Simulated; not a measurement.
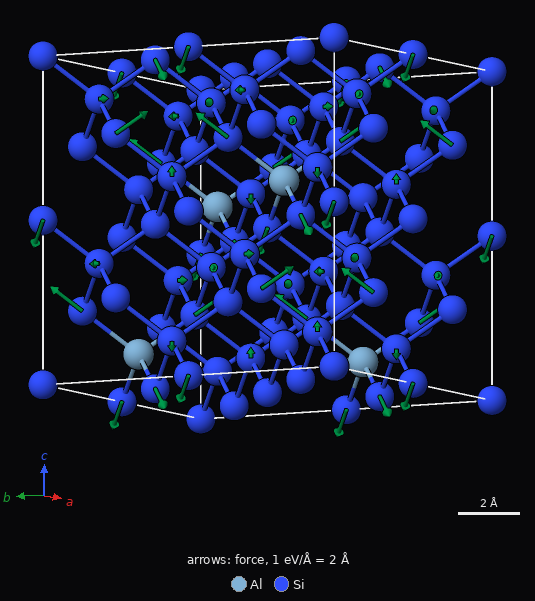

Starting geometry of a defect cell of composition AlSi$_{15}$ with the computed forces as green arrows. A ball-and-stick model of the conventional cell (4 times the calculation's cell), seen from a free direction. Lengths and directions refer to the drawn axes.

Case: Al on a Si site (b), charge +0, atoms relaxed at the host's cell.

The calculation used DFT PBE, scalar-relativistic, plane waves, PAW.

Input file:
```yaml
crystal:
  lattice:
    - [0.0, 5.4700936587, -5.4700936587]
    - [5.4700936587, 5.4700936587, 0.0]
    - [5.4700936587, 0.0, -5.4700936587]
  atoms:
    - { symbol: Al, position: [0.375, 0.375, 0.375], spin: 0.2 }
    - { symbol: Si, position: [0.375, 0.875, 0.375] }
    - { symbol: Si, position: [0.875, 0.375, 0.375] }
    - { symbol: Si, position: [0.875, 0.875, 0.375] }
    - { symbol: Si, position: [0.375, 0.375, 0.875] }
    - { symbol: Si, position: [0.375, 0.875, 0.875] }
    - { symbol: Si, position: [0.875, 0.375, 0.875] }
    - { symbol: Si, position: [0.875, 0.875, 0.875] }
    - { symbol: Si, position: [0.5, 0.5, 0.0], spin: 0.2 }
    - { symbol: Si, position: [0.5, 0.0, 0.0] }
    - { symbol: Si, position: [1.0, 0.5, 0.0] }
    - { symbol: Si, position: [1.0, 0.0, 0.0] }
    - { symbol: Si, position: [0.5, 0.5, 0.5], spin: 0.2 }
    - { symbol: Si, position: [0.5, 0.0, 0.5], spin: 0.2 }
    - { symbol: Si, position: [1.0, 0.5, 0.5], spin: 0.2 }
    - { symbol: Si, position: [1.0, 0.0, 0.5] }
  host:
    lattice:
      - [0.0, 2.7350468294, 2.7350468294]
      - [2.7350468294, 0.0, 2.7350468294]
      - [2.7350468294, 2.7350468294, 0.0]
    atoms:
      - { symbol: Si, position: [0.25, 0.25, 0.25] }
      - { symbol: Si, position: [0.0, 0.0, 0.0] }
basis:
  ecutwfc: 420
  xc_grid: 2
kpoints:
  mp_grid: { grid: [2, 2, 2], shift: [0.0, 0.0, 0.0] }
hamiltonian:
  xc: pbe
scf:
  occupations: { method: gaussian, width: 0.01 }
output:
  forces: true
  stress: false
  eigenvalues: true
  populations: true
  charged_corrections:
    defect_position: [0.375, 0.375, 0.375]
    epsilon: [[12.9823, 0.0, 0.0], [0.0, 12.9823, 0.0], [0.0, 0.0, 12.9823]]
  write_density: true
  write_potential: true
  elf: true
  volumetric_format: npy
magnetization:
  spin_polarized: true
relax:
  adjacent_minimum: "off"
  f_tol: 0.025
  max_steps: 45
```

Command:
```bash
dft run input.yaml --threads 4 --pin off --max-ram 8192MiB --backend cpu --events-out ev --progress --plain --runs-dir out
```

**What follows when this structure is relaxed?**

It isn't relaxed: the largest force vector, on Si atoms, is 0.71 eV/Å. The atoms end up moving mostly along the starting forces (cosine between the two patterns 0.99). The largest moves, 0.047 Å, are those of Si9, Si13, Si14 and Si15. Si9 goes along [−1 1 1]. Al stays in place. The cell stays as it was. Near-neighbour distances that change, for instance: Al1–Si13 2.369 → 2.415 Å, Si2–Si13 2.369 → 2.349 Å, Si2–Si10 2.369 → 2.373 Å. Over 2 geometry steps the energy falls by 70.1 meV per cell of the calculation. Largest force component: 0.41 eV/Å at the start, 0.0042 eV/Å at the end.

Limits of the set-up: the k-point mesh is coarse for a cell with partly filled bands; the periodic images lie only 7.7 Å apart, so the values are limited by the cell's size.

Time and hardware: the PBE relaxation behind this (16 atoms in its input) took 6 s of wall time on 4 threads of Arm Neoverse V2, with a peak memory of 0.71 GiB. The machine was shared with other jobs. The program was a development build.
